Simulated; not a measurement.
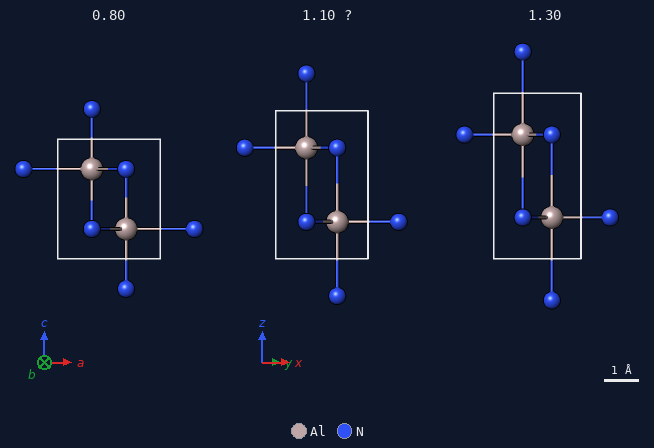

Energy scan for crystalline AlN (P6_3/mmc), in which the ratio of the cell's length along z to its lengths across, counted as 1 for the reference, is changed at fixed volume (a c/a path), with the atoms kept at their fractional coordinates. x, y and z are the Cartesian axes of the input. The picture is a ball-and-stick view of the cell of the calculation, seen along the b axis.

Method: DFT LDA, scalar-relativistic, plane waves, PAW. Set-up: plane-wave cutoff 420 eV; k-point mesh 9 × 9 × 6; occupations gaussian; smearing width 0.05 eV; no spin polarisation. Energies (free energies at the smearing named) are counted from the cell as listed in its source, which wasn't relaxed.

| axial ratio over its reference value | energy change (meV/atom) |
| --- | --- |
| 0.80 | 220.6 |
| 0.85 | 105.0 |
| 0.92 | 24.5 |
| 0.96 | 5.5 |
| 1.00 | 0.0 |
| 1.05 | 8.2 |
| 1.10 | ? |
| 1.20 | 110.0 |
| 1.30 | 235.0 |

> Fill in the missing row.

A straight line between the two neighbours gives 42.1 meV/atom. A cubic through the four nearest rows (1.00, 1.05, 1.20, 1.30) gives, with Lagrange weights, (−0.3333)(0.0) + (1.0667)(8.2) + (0.3333)(110.0) + (−0.0667)(235.0) = 29.7 meV/atom. The calculation gives 30.2 meV/atom, so the cubic is 0.5 meV/atom too low and the straight line 11.9 meV/atom too high, as the curve bends upwards here.

The whole profile:

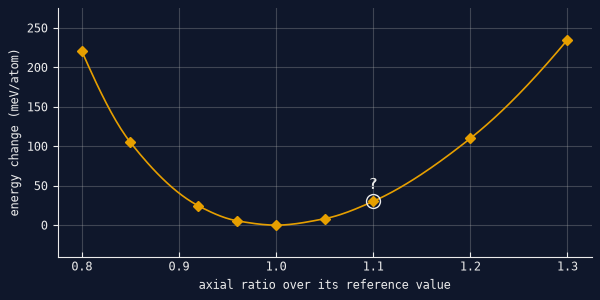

Time and hardware: 9 of the runs behind this (LDA single point; inputs of 4 atoms) took 1.4 to 2.3 s of wall time each (median 1.5 s), on one thread (processor not recorded). The program was a development build.
